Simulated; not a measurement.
Input structure:

```
CELL_PARAMETERS angstrom
3.99803 0.00000 0.00000
-1.99902 3.46240 0.00000
0.00000 0.00000 36.12249
ATOMIC_POSITIONS crystal
Te 0.66667 0.33333 0.77968
Te 0.66667 0.33333 0.88699
Te 0.33333 0.66667 0.96186
Te 0.00000 0.00000 0.70481
Pt 0.00000 0.00000 0.00000
Pt 0.33333 0.66667 0.81305
Pt 0.00000 0.00000 0.85362
Te 0.33333 0.66667 0.11301
Te 0.33333 0.66667 0.22032
Te 0.00000 0.00000 0.29519
Te 0.66667 0.33333 0.03814
Pt 0.66667 0.33333 0.33333
Pt 0.00000 0.00000 0.14638
Pt 0.66667 0.33333 0.18695
Te 0.00000 0.00000 0.44634
Te 0.00000 0.00000 0.55366
Te 0.66667 0.33333 0.62852
Te 0.33333 0.66667 0.37148
Pt 0.33333 0.66667 0.66667
Pt 0.66667 0.33333 0.47972
Pt 0.33333 0.66667 0.52028
```

What would you see if this were drawn?

Answer. Chemical formula Te4Pt3. It takes space group R-3m (No. 166) on a rhombohedral (trigonal R) lattice. Counting shared atoms by their share gives 12 Te, 9 Pt, or 21 atoms. The neighbours of Te are three Pt in a trigonal pyramidal arrangement at 2.60 to 2.69 Å. Pt takes two kinds of site: 3a with six Te in a distorted octahedral arrangement at 2.69 Å; 6c with three Te in a trigonal pyramidal arrangement at 2.60 Å. Not all metal-metal contacts are counted. The bonds build TePt and Te2Pt layers parallel to (001).

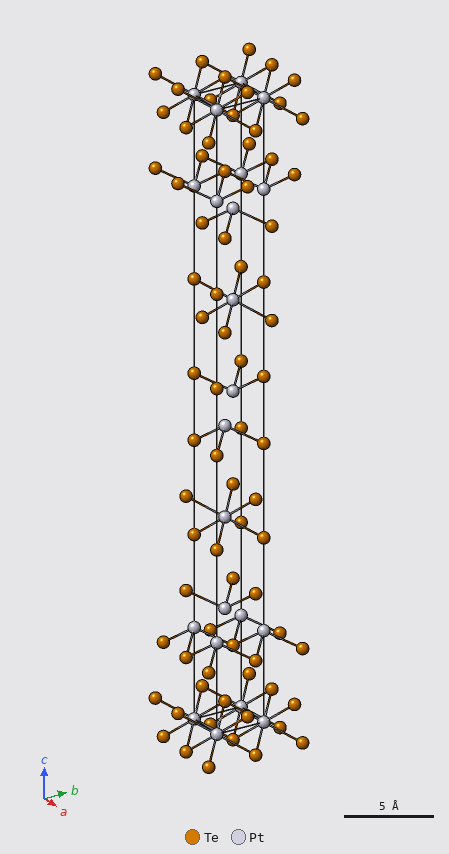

This ball-and-stick model is shown slightly off an axis. The parallelepiped is the conventional unit cell. A few atoms beyond the faces are included. Colours: tellurium orange, platinum light grey.

Its origin is a structure as deposited in the Crystallography Open Database. Earlier steps of the study may have refined or changed the cell and positions. A calculation with the program used it as input.

PAW datasets: the set soft_1.

Run time: the r2SCAN single point behind this (7 atoms in its input) took 18 s of wall time on 4 threads of Intel Xeon 6975P-C (Granite Rapids), with a peak memory of 1.3 GiB. The command was `dft run input.yaml --threads 4 --pin off --max-ram 7372MiB --backend cpu --events-out ev --progress --plain --runs-dir out`. The host was shared, and the program was a development build.
